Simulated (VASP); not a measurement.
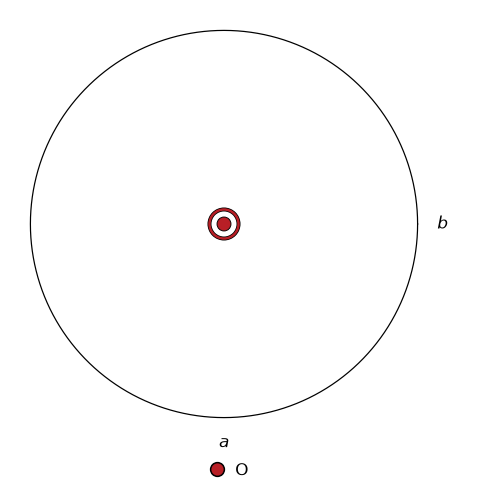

For Ca₃PbO, coordinates from a relaxation with VASP Kohn-Sham DFT of a periodic cell, PBE, VASP PAW PBE potentials, recommended in VASP 6.6.1: directions from one calcium atom at (1/2, 1/2, 0) to its bonded neighbours, in stereographic projection down c (filled: above the plane of the page or in it, open: below). Symmetry computed with spglib at a tolerance of 0.002 Å; standard conventional cell.

Neighbours are counted up to 2.95 Å for O; other elements are left out.

```yaml
crystal:
  lattice:
    - [4.87792, 0.00000, 0.00000]
    - [0.00000, 4.87792, 0.00000]
    - [0.00000, 0.00000, 4.87792]
  atoms:
    - { symbol: Pb, position: [0.00000, 0.00000, 0.00000] }
    - { symbol: Ca, position: [0.50000, 0.50000, 0.00000] }
    - { symbol: Ca, position: [0.50000, 0.00000, 0.50000] }
    - { symbol: Ca, position: [0.00000, 0.50000, 0.50000] }
    - { symbol: O, position: [0.50000, 0.50000, 0.50000] }
```

**How many neighbours are there, and at what angles?**

2: 2 O at 2.44 Å. Angles between bonds: 180° (1×).

**What is the site's symmetry in the crystal?**

Point group 4/mmm (D4h), order 16: one fourfold axis, four twofold axes, five mirror planes, an inversion centre. In Pm-3m, No. 221 this is Wyckoff position 3c.

Cost: the PBE cell relaxation behind this (5 atoms in its input) took 1.9 min on one MPI rank of Intel Xeon 6975P-C (Granite Rapids). Command: `mpirun -np 1 vasp_std > vasp.out`. The host was shared with other jobs.
